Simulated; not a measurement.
Consider BiS₂.

Input file:

```
crystal:
  lattice:
    - [7.971535966, -2.0418815291, -0.0507100752]
    - [7.971535966, 2.0418815291, -0.0507100752]
    - [-7.1238797789, 0.0, 9.5056728752]
  atoms:
    - { symbol: Bi, position: [0.7000131996, 0.7000131996, 0.5966598514] }
    - { symbol: Bi, position: [0.6102012387, 0.6102012387, 0.8988831707] }
    - { symbol: Bi, position: [0.3897987613, 0.3897987613, 0.1011168293] }
    - { symbol: Bi, position: [0.2999868004, 0.2999868004, 0.4033401486] }
    - { symbol: S, position: [0.6573232513, 0.6573232513, 0.3459168489] }
    - { symbol: S, position: [0.2085739415, 0.2085739415, 0.8488085859] }
    - { symbol: S, position: [0.0789377395, 0.0789377395, 0.0407268086] }
    - { symbol: S, position: [0.7914260585, 0.7914260585, 0.1511914141] }
    - { symbol: S, position: [0.9637707053, 0.9637707053, 0.5495540977] }
    - { symbol: S, position: [0.9210622605, 0.9210622605, 0.9592731914] }
    - { symbol: S, position: [0.3426767487, 0.3426767487, 0.6540831511] }
    - { symbol: S, position: [0.0362292947, 0.0362292947, 0.4504459023] }
basis:
  ecutwfc: 420
kpoints:
  mp_grid: { grid: [8, 8, 4] }
  band_path:
    path:
      - [[0.0, 0.0, 0.0], [-0.27586141, 0.27586141, 0.0]]
      - [[-0.72413859, -0.27586141, 0.0], [-0.5, -0.5, 0.0], [0.0, 0.0, 0.0], [-0.5, -0.5, 0.5], [-0.74513097, -0.25486903, 0.5]]
      - [[-0.25486903, 0.25486903, 0.5], [0.0, 0.0, 0.5], [0.0, 0.0, 0.0]]
      - [[-0.5, 0.0, 0.5], [0.0, 0.0, 0.0], [-0.5, 0.0, 0.0]]
    npoints: 10
hamiltonian:
  xc: pbe
scf:
  occupations: { method: gaussian, width: 0.02 }
output:
  forces: true
  stress: true
  eigenvalues: true
  populations: true
  dos: { projected: true, de: 0.02 }
  bader: false
  write_density: true
  write_potential: true
  elf: true
  volumetric_format: npy
magnetization:
  noncollinear: true
  spin_orbit: true
```

Launched as:

```sh
dft run input.yaml --threads 8 --pin off --max-ram 22528MiB --backend cpu --events-out ev --progress --plain --runs-dir out
```

Below, planes, directions and counts refer to the conventional cell (a = 15.94 Å, b = 4.08 Å, c = 11.88 Å, α = 90.00°, β = 127.21°, γ = 90.00°).

Space group C2/m; a structure from a database of computed crystals, not necessarily the ambient phase.

All numbers below come from an electronic-structure code, DFT PBE, spin-orbit coupling, plane waves, PAW.

**What will maps of the valence pseudo-density and electron localisation function show?**

S–S (2.08 Å): ρ at the midpoint is about 0.95 e/Å³; the ELF peaks at about 0.80 between the atoms: a covalent bond.
Bi–S (2.62 Å): ρ is about 0.45 e/Å³ halfway; the ELF peaks at about 0.85 in the valence shell of S, 0.8 Å from its nucleus, and is about 0.50 at the midpoint.

**Metal or insulator at this level of theory?**

It is gapped, with a Kohn–Sham gap of 0.70 eV on the k-point mesh (the band edges may lie off the mesh, which would make the gap smaller).

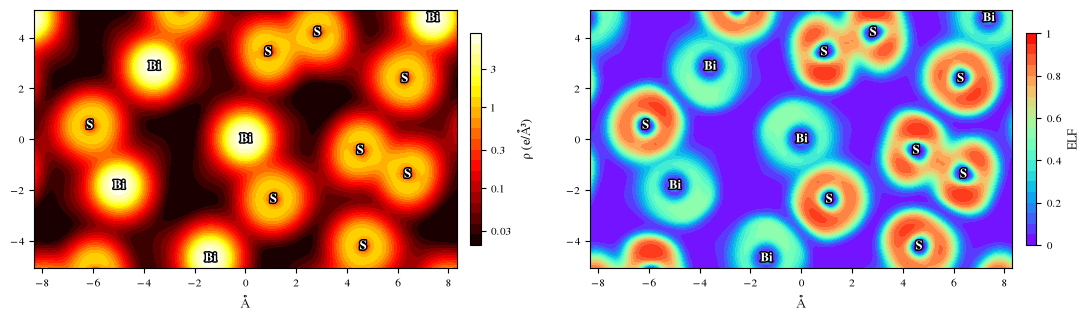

Computed valence pseudo-density and electron localisation function on the (010) plane of the conventional cell, in this order. 

In a PAW calculation such maps are meaningful between the atoms, not at the nuclei.

Timing: the PBE single point with spin-orbit coupling behind this (12 atoms in its input) needed 6 min of wall time on 8 threads of Arm Neoverse V2, with a peak memory of 8.2 GiB. The host was shared, and the program was a development build.
